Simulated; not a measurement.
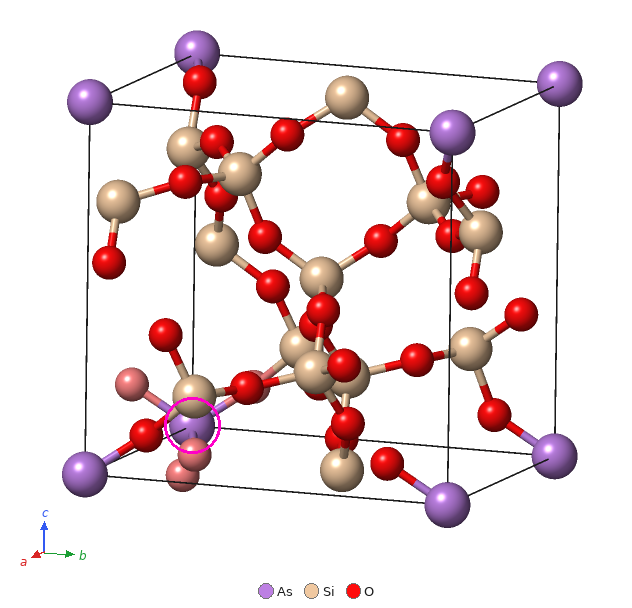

The crystal in a ball-and-stick representation, seen slightly off an axis. One simulation cell is framed, with atoms on its boundary repeated. The neighbours of the ringed atom that lie outside the box are added in fainter colours.

The composition is Si11AsO24.

Which atoms are bonded to Si?

Four O in a tetrahedral arrangement.

Describe the connectivity.

The bonds build a three-dimensional framework.

The initial geometry was a structure listed in the Materials Project, repeated into a supercell with a point defect put in. The atoms were relaxed in a fixed cell with DFT, PBE, plane-wave PAW, scalar-relativistic.

Run time: the run behind this (36 atoms in its input) took 3 min of wall time on one thread of Intel Xeon at 2.6 GHz (Ice Lake). The host was shared, and the program was a development build.
